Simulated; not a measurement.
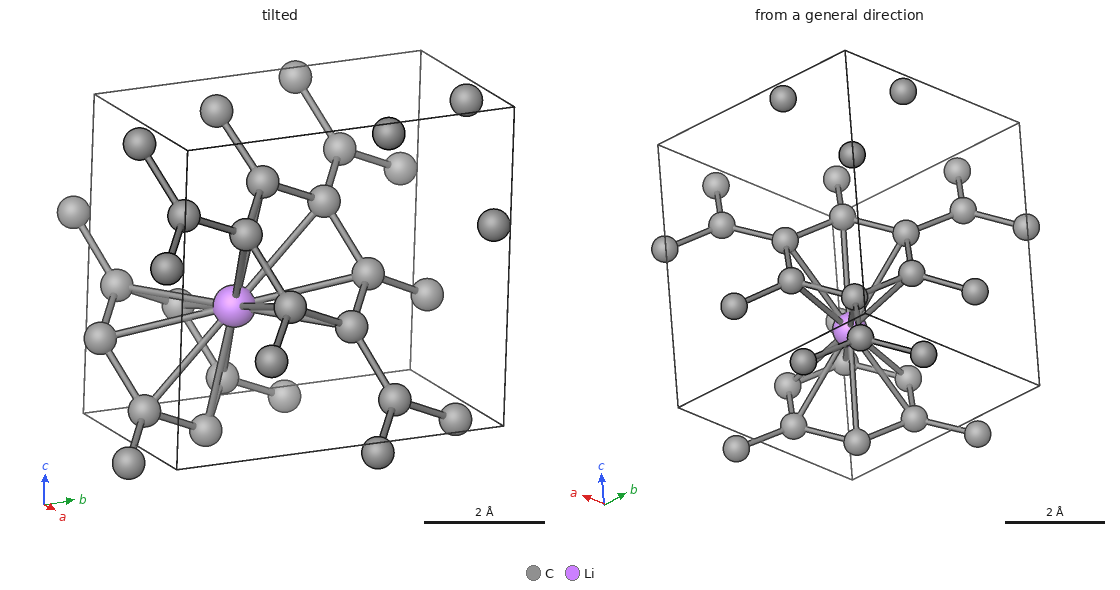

Shown here is a ball-and-stick view of the crystal, taken slightly off an axis and from a general direction. One supercell is framed, with atoms on its boundary repeated. The host is C, in a cell of 18 sites, and the cell is neutral.

How does this supercell depart from the perfect host?

An interstitial lithium atom. It is bonded to twelve C at about 2.3 Å.

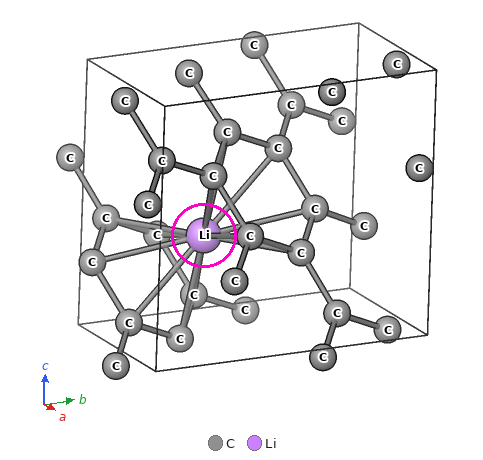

The same cell with a ring at the defect's site.

The atoms were relaxed in the host's cell with DFT PBE+D3(BJ), scalar-relativistic, plane waves, PAW.

The PBE+D3(BJ) relaxation behind this (19 atoms in its input) needed 10 s on 4 threads of Arm Neoverse V2, with a peak memory of 0.61 GiB. The machine was shared, and the program was a development build.
